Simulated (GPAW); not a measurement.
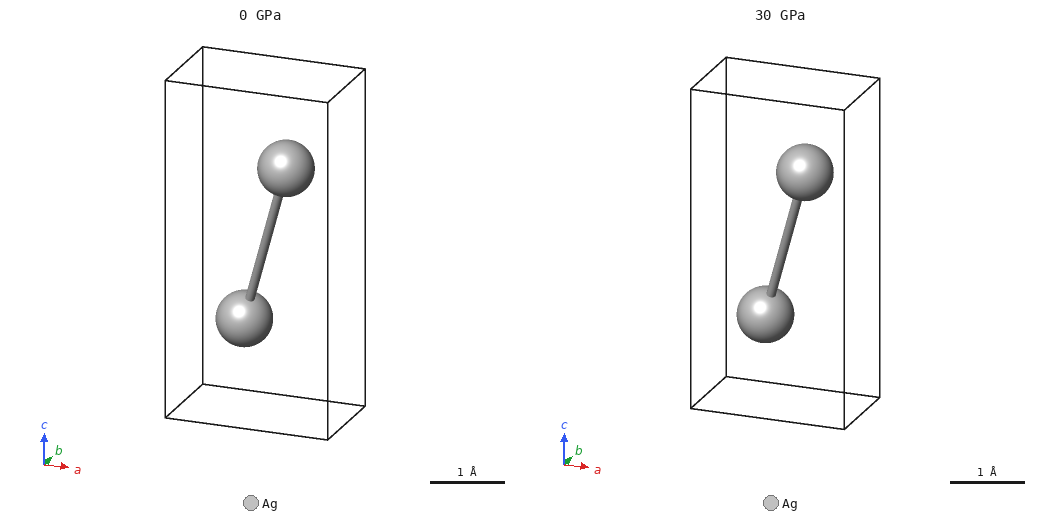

Ag, hexagonal close-packed (Mg type), space group P6₃/mmc (No. 194), relaxed (cell and atoms) under a series of hydrostatic pressures; the conventional cell is drawn at the lowest and the highest, to one scale (sticks follow a distance rule). The start was a structure as deposited in the Crystallography Open Database. This isn't the form of Ag at room conditions, which is fcc.

Alike in all runs: GPAW 26.7.0; functional PBEsol; potentials PAW data sets generated in the run's folder for this functional; cutoff 600 eV; k mesh 8 × 8 × 4 on the run's cell of 2 atoms; occupations fermi-dirac, width 0.05 eV; no spin polarisation; no spin-orbit coupling.

```tsv
pressure (GPa)	volume (Å³/atom)	a (Å)	c (Å)
0.0	16.765	2.887	4.644
2.1	16.475	2.872	4.614
5.0	16.124	2.853	4.574
10.1	?	?	?
20.1	14.812	2.772	4.450
30.2	14.211	2.732	4.396
```

Q: What equation of state do the given rows imply, and what volume does it predict for the missing row?

A: The fit gives V0 = 16.77 Å³/atom, B0 = 115 GPa and B0′ = 5.6, which puts the volume at 10.1 GPa at 15.61 Å³/atom. The run gave volume 15.609 Å³/atom; a 2.822 Å; c 4.527 Å.

Q: Which axis yields most up to 30 GPa?

A: The axes shrink nearly alike: a −5.4 %, c −5.4 %, against −15.2 % in volume.

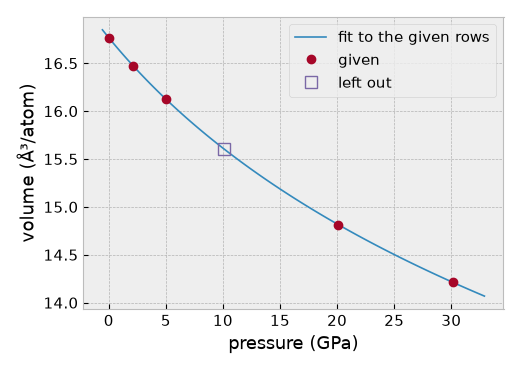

Volume against pressure, with the fit. The structure was kept in its own symmetry, so a change to another phase within this range wouldn't be seen.

Caveat: later steps reuse the first step's grids.

Cost: 6 timed runs behind this (PBEsol cell relaxation; inputs of 2 atoms) needed 2.3 to 3.3 min of wall time each (median 2.8 min), on one thread of Arm Neoverse V1. The hosts were shared with other jobs.
